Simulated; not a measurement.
# Run report: LaGa15P16, geometry relaxation (part 3 of 3)

Continued. System: LaGa15P16 (defect cell, 32 atoms in the cell). Method: DFT PBEsol, scalar-relativistic, plane waves, PAW, no spin polarisation; cutoff 420 eV, 2×2×2 k-mesh, Gaussian smearing of 0.02 eV. The structure derives from a Materials Project entry. It belongs to a series of runs on one base structure; here: La_Ga, charge +0, atoms relaxed at the host's cell.

## Trajectory as extended XYZ, continued
```
32
Lattice="5.4384 -5.4384 5.4384 -5.4384 5.4384 5.4384 -5.4384 -5.4384 -5.4384" Properties=species:S:1:pos:R:3:forces:R:3 step=2 energy=-74161.53676
La   -2.7192   -2.7192    0.0000    0.0000   0.0000   0.0000
Ga    0.0207   -2.7231    2.7399    0.1197   0.0019   0.1197
Ga    2.7192   -2.7192    5.4384    0.0000   0.0000   0.0000
Ga   -5.4591    0.0207    0.0039   -0.1197   0.1197  -0.0019
Ga   -2.7231    0.0207    2.7399    0.0019   0.1197   0.1197
Ga   -5.4591   -2.7231   -2.7399   -0.1197   0.0019  -0.1197
Ga   -2.7192   -2.7192    5.4384    0.0000   0.0000   0.0000
Ga   -0.0207   -0.0207    5.4346   -0.1197  -0.1197   0.0019
Ga   -2.7153   -5.4591    2.7399   -0.0019  -0.1197   0.1197
Ga   -5.4178    2.7231    2.6985    0.1197  -0.0019  -0.1197
Ga    0.0207   -5.4591    0.0039    0.1197  -0.1197  -0.0019
Ga   -2.7192    2.7192    5.4384    0.0000   0.0000   0.0000
Ga    2.7231   -5.4178    2.6985   -0.0019   0.1197  -0.1197
Ga   -5.4591   -2.7153    2.7399   -0.1197  -0.0019   0.1197
Ga    0.0207    0.0207   -0.0039    0.1197   0.1197   0.0019
Ga   -2.7231   -5.4591   -2.7399    0.0019  -0.1197  -0.1197
P    -1.2445   -4.1939   -1.4747    1.1720  -1.1720  -1.1720
P     1.3590   -4.0736    1.3544    0.0472   0.1304  -0.1304
P     4.0736   -4.0795    4.0840   -0.1304   0.0472   0.1304
P    -4.1939   -1.2445   -1.4747   -1.1720   1.1720  -1.1720
P    -1.2445   -1.2445    1.4747    1.1720   1.1720   1.1720
P    -4.0736   -4.0736   -4.0782    0.1304   0.1304  -0.0472
P    -1.3648   -4.0736    4.0782   -0.1304   0.1304   0.0472
P     1.3648   -1.3590    4.0840    0.1304  -0.0472   0.1304
P    -1.3648   -6.7974    1.3544   -0.1304  -0.0472  -0.1304
P    -4.0736    1.3590    1.3544    0.1304   0.0472  -0.1304
P    -4.0736   -1.3648    4.0782    0.1304  -0.1304   0.0472
P    -1.3590    1.3648    4.0840   -0.0472   0.1304   0.1304
P    -1.3648   -1.3648    6.7987   -0.1304  -0.1304  -0.0472
P    -4.1939   -4.1939    1.4747   -1.1720  -1.1720   1.1720
P    -4.0795    4.0736    4.0840    0.0472  -0.1304   0.1304
P    -6.7974   -1.3648    1.3544   -0.0472  -0.1304  -0.1304
32
Lattice="5.4384 -5.4384 5.4384 -5.4384 5.4384 5.4384 -5.4384 -5.4384 -5.4384" Properties=species:S:1:pos:R:3:forces:R:3 step=3 energy=-74162.27890
La   -2.7192   -2.7192    0.0000    0.0000   0.0000   0.0000
Ga    0.0527   -2.7161    2.7719    0.0343  -0.0226   0.0343
Ga    2.7192   -2.7192    5.4384    0.0000   0.0000   0.0000
Ga   -5.4912    0.0527   -0.0032   -0.0343   0.0343   0.0226
Ga   -2.7161    0.0527    2.7719   -0.0226   0.0343   0.0343
Ga   -5.4912   -2.7161   -2.7719   -0.0343  -0.0226  -0.0343
Ga   -2.7192   -2.7192    5.4384    0.0000   0.0000   0.0000
Ga   -0.0527   -0.0527    5.4416   -0.0343  -0.0343  -0.0226
Ga   -2.7224   -5.4912    2.7719    0.0226  -0.0343   0.0343
Ga   -5.3857    2.7161    2.6665    0.0343   0.0226  -0.0343
Ga    0.0527   -5.4912   -0.0032    0.0343  -0.0343   0.0226
Ga   -2.7192    2.7192    5.4384    0.0000   0.0000   0.0000
Ga    2.7161   -5.3857    2.6665    0.0226   0.0343  -0.0343
Ga   -5.4912   -2.7224    2.7719   -0.0343   0.0226   0.0343
Ga    0.0527    0.0527    0.0032    0.0343   0.0343  -0.0226
Ga   -2.7161   -5.4912   -2.7719   -0.0226  -0.0343  -0.0343
P    -1.1470   -4.2914   -1.5722    0.0035  -0.0035  -0.0035
P     1.3516   -4.0497    1.3305    0.0324   0.0255  -0.0255
P     4.0497   -4.0869    4.1079   -0.0255   0.0324   0.0255
P    -4.2914   -1.1470   -1.5722   -0.0035   0.0035  -0.0035
P    -1.1470   -1.1470    1.5722    0.0035   0.0035   0.0035
P    -4.0497   -4.0497   -4.0708    0.0255   0.0255  -0.0324
P    -1.3887   -4.0497    4.0708   -0.0255   0.0255   0.0324
P     1.3887   -1.3516    4.1079    0.0255  -0.0324   0.0255
P    -1.3887   -6.7900    1.3305   -0.0255  -0.0324  -0.0255
P    -4.0497    1.3516    1.3305    0.0255   0.0324  -0.0255
P    -4.0497   -1.3887    4.0708    0.0255  -0.0255   0.0324
P    -1.3516    1.3887    4.1079   -0.0324   0.0255   0.0255
P    -1.3887   -1.3887    6.8061   -0.0255  -0.0255  -0.0324
P    -4.2914   -4.2914    1.5722   -0.0035  -0.0035   0.0035
P    -4.0869    4.0497    4.1079    0.0324  -0.0255   0.0255
P    -6.7900   -1.3887    1.3305   -0.0324  -0.0255  -0.0255
32
Lattice="5.4384 -5.4384 5.4384 -5.4384 5.4384 5.4384 -5.4384 -5.4384 -5.4384" Properties=species:S:1:pos:R:3:forces:R:3 step=4 energy=-74162.27890
La   -2.7192   -2.7192    0.0000    0.0000   0.0000   0.0000
Ga    0.0527   -2.7161    2.7719    0.0343  -0.0223   0.0343
Ga    2.7192   -2.7192    5.4384    0.0000   0.0000   0.0000
Ga   -5.4912    0.0527   -0.0032   -0.0343   0.0343   0.0223
Ga   -2.7161    0.0527    2.7719   -0.0223   0.0343   0.0343
Ga   -5.4912   -2.7161   -2.7719   -0.0343  -0.0223  -0.0343
Ga   -2.7192   -2.7192    5.4384    0.0000   0.0000   0.0000
Ga   -0.0527   -0.0527    5.4416   -0.0343  -0.0343  -0.0223
Ga   -2.7224   -5.4912    2.7719    0.0223  -0.0343   0.0343
Ga   -5.3857    2.7161    2.6665    0.0343   0.0223  -0.0343
Ga    0.0527   -5.4912   -0.0032    0.0343  -0.0343   0.0223
Ga   -2.7192    2.7192    5.4384    0.0000   0.0000   0.0000
Ga    2.7161   -5.3857    2.6665    0.0223   0.0343  -0.0343
Ga   -5.4912   -2.7224    2.7719   -0.0343   0.0223   0.0343
Ga    0.0527    0.0527    0.0032    0.0343   0.0343  -0.0223
Ga   -2.7161   -5.4912   -2.7719   -0.0223  -0.0343  -0.0343
P    -1.1470   -4.2914   -1.5722    0.0045  -0.0045  -0.0045
P     1.3516   -4.0497    1.3305    0.0325   0.0255  -0.0255
P     4.0497   -4.0869    4.1079   -0.0255   0.0325   0.0255
P    -4.2914   -1.1470   -1.5722   -0.0045   0.0045  -0.0045
P    -1.1470   -1.1470    1.5722    0.0045   0.0045   0.0045
P    -4.0497   -4.0497   -4.0708    0.0255   0.0255  -0.0325
P    -1.3887   -4.0497    4.0708   -0.0255   0.0255   0.0325
P     1.3887   -1.3516    4.1079    0.0255  -0.0325   0.0255
P    -1.3887   -6.7900    1.3305   -0.0255  -0.0325  -0.0255
P    -4.0497    1.3516    1.3305    0.0255   0.0325  -0.0255
P    -4.0497   -1.3887    4.0708    0.0255  -0.0255   0.0325
P    -1.3516    1.3887    4.1079   -0.0325   0.0255   0.0255
P    -1.3887   -1.3887    6.8061   -0.0255  -0.0255  -0.0325
P    -4.2914   -4.2914    1.5722   -0.0045  -0.0045   0.0045
P    -4.0869    4.0497    4.1079    0.0325  -0.0255   0.0255
P    -6.7900   -1.3887    1.3305   -0.0325  -0.0255  -0.0255
32
Lattice="5.4384 -5.4384 5.4384 -5.4384 5.4384 5.4384 -5.4384 -5.4384 -5.4384" Properties=species:S:1:pos:R:3:forces:R:3 step=5 energy=-74162.28183
La   -2.7192   -2.7192    0.0000    0.0000   0.0000   0.0000
Ga    0.0556   -2.7173    2.7748    0.0118  -0.0090   0.0118
Ga    2.7192   -2.7192    5.4384    0.0000   0.0000   0.0000
Ga   -5.4941    0.0556   -0.0019   -0.0118   0.0118   0.0090
Ga   -2.7173    0.0556    2.7748   -0.0090   0.0118   0.0118
Ga   -5.4941   -2.7173   -2.7748   -0.0118  -0.0090  -0.0118
Ga   -2.7192   -2.7192    5.4384    0.0000   0.0000   0.0000
Ga   -0.0556   -0.0556    5.4404   -0.0118  -0.0118  -0.0090
Ga   -2.7212   -5.4941    2.7748    0.0090  -0.0118   0.0118
Ga   -5.3828    2.7173    2.6636    0.0118   0.0090  -0.0118
Ga    0.0556   -5.4941   -0.0019    0.0118  -0.0118   0.0090
Ga   -2.7192    2.7192    5.4384    0.0000   0.0000   0.0000
Ga    2.7173   -5.3828    2.6636    0.0090   0.0118  -0.0118
Ga   -5.4941   -2.7212    2.7748   -0.0118   0.0090   0.0118
Ga    0.0556    0.0556    0.0019    0.0118   0.0118  -0.0090
Ga   -2.7173   -5.4941   -2.7748   -0.0090  -0.0118  -0.0118
P    -1.1445   -4.2939   -1.5747   -0.0078   0.0078   0.0078
P     1.3534   -4.0476    1.3284    0.0044   0.0033  -0.0033
P     4.0476   -4.0850    4.1101   -0.0033   0.0044   0.0033
P    -4.2939   -1.1445   -1.5747    0.0078  -0.0078   0.0078
P    -1.1445   -1.1445    1.5747   -0.0078  -0.0078  -0.0078
P    -4.0476   -4.0476   -4.0726    0.0033   0.0033  -0.0044
P    -1.3908   -4.0476    4.0726   -0.0033   0.0033   0.0044
P     1.3908   -1.3534    4.1101    0.0033  -0.0044   0.0033
P    -1.3908   -6.7919    1.3284   -0.0033  -0.0044  -0.0033
P    -4.0476    1.3534    1.3284    0.0033   0.0044  -0.0033
P    -4.0476   -1.3908    4.0726    0.0033  -0.0033   0.0044
P    -1.3534    1.3908    4.1101   -0.0044   0.0033   0.0033
P    -1.3908   -1.3908    6.8043   -0.0033  -0.0033  -0.0044
P    -4.2939   -4.2939    1.5747    0.0078   0.0078  -0.0078
P    -4.0850    4.0476    4.1101    0.0044  -0.0033   0.0033
P    -6.7919   -1.3908    1.3284   -0.0044  -0.0033  -0.0033
```

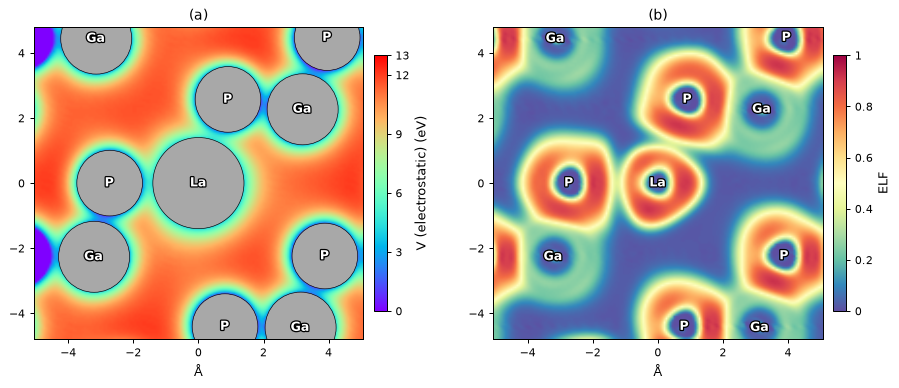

*(a) electrostatic potential energy of an electron; (b) ELF on the (011̄) plane of the calculation cell. Grey discs, where drawn, cover atomic cores.*

Ga–P (2.31 Å): the ELF is about 0.70 at the midpoint. La–P (2.73 Å): the ELF peaks at about 0.90 in the valence shell of P, 0.8 Å from its nucleus, and drops to about 0.40 between the two atoms. Ga–P (2.33 Å): the ELF is about 0.75 at the midpoint. The strong features right at La lie inside the PAW spheres (semicore, d or f shells) and say nothing about bonding. Outside the cores the potential energy rises away from the atoms and is highest about 2.0 Å from the nearest atoms; outside the discs it spans about 11 eV, and its zero is arbitrary. In a PAW calculation such maps are meaningful between the atoms, not at the nuclei.

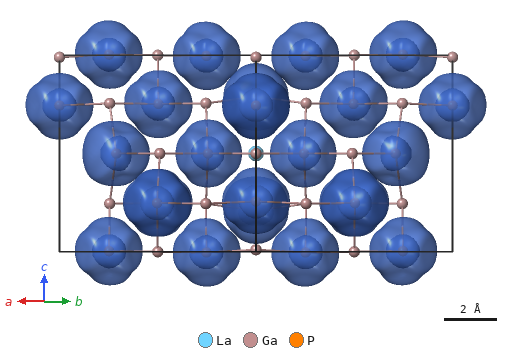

*Isosurface of the ELF at 0.65 (blue), seen along [110]. Core shells and regions of very low density are left out. Sticks mark near contacts. The outline is the calculation cell.*

Profiles from the grid: Ga–P (2.31 Å): the ELF is about 0.70 at the midpoint. La–P (2.73 Å): the ELF peaks at about 0.90 in the valence shell of P, 0.8 Å from its nucleus, and drops to about 0.40 between the two atoms.

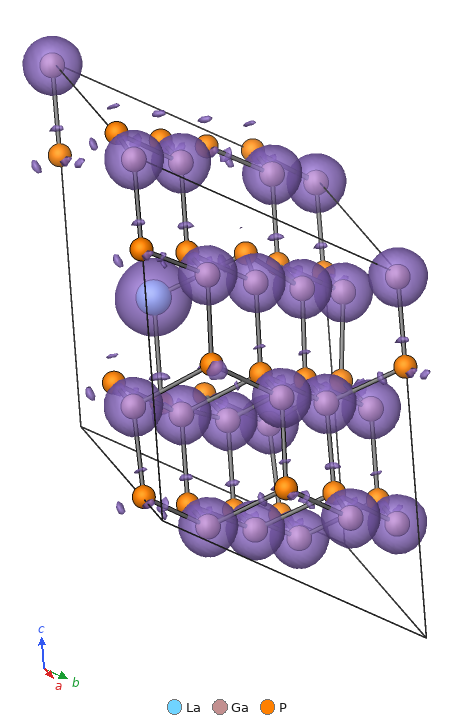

*Isosurface of the valence charge density (pseudo) at 0.8 e/Å³ (purple), seen slightly off an axis. Sticks mark near contacts. The outline is the calculation cell.*

At this value the density breaks into separate islands; it holds about 50 % of the electrons treated as valence (semicore included). It is pinched off along the Ga–P (2.31 Å), La–P (2.73 Å) and Ga–P (2.36 Å) contacts. On the grid the lowest density along these lines, outside the cores, is 0.56 e/Å³ (Ga–P, 2.31 Å), 0.43 e/Å³ (La–P, 2.73 Å) and 0.52 e/Å³ (Ga–P, 2.36 Å).

The PBEsol relaxation behind this (32 atoms in its input) took 42 s (wall time) on 8 threads of Arm Neoverse V1, with a peak memory of 1.5 GiB. Launch command: `dft run input.yaml --threads 8 --pin off --max-ram 16384MiB --backend cpu --events-out ev --progress --plain --runs-dir out`. The machine was shared, and the program was a development build.
